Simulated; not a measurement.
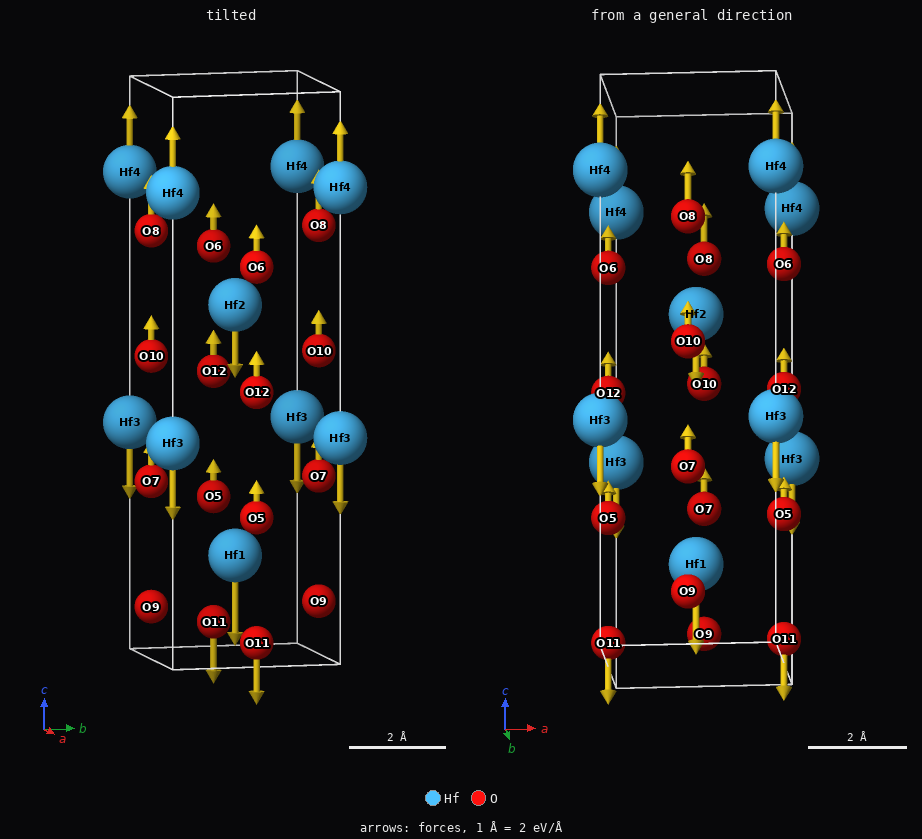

Structure drawing (spheres-only), viewed slightly off an axis and from a general direction. Atoms at the boundary of the simulation cell (the box) are drawn once for each face, edge or corner they touch. The arrows are the computed forces on the atoms.

System: HfO$_{2}$. Calculation details: DFT PBE, scalar-relativistic, plane waves, PAW; a basis cut at 420 eV, Brillouin-zone sampling on a 6×6×2 mesh, Gaussian smearing of 0.05 eV, no spin polarisation.

Is the structure at rest?

Answer. No. The atoms still feel forces of up to about 2.8 eV/Å, far above a usual threshold of 0.01 to 0.03 eV/Å.

On which atom is the force largest?

Answer. Hf1, about 2.8 eV/Å.

Origin of the cell: a structure listed in the Materials Project. The crystal was then opened or pressed together across a cut. An electronic-structure calculation with the program was run on it.

Timing: the PBE single point behind this (12 atoms in its input) took 26 s of wall time on 2 threads of Arm Neoverse V2, with a peak memory of 0.62 GiB. The host was shared with other jobs. The program was a development build.
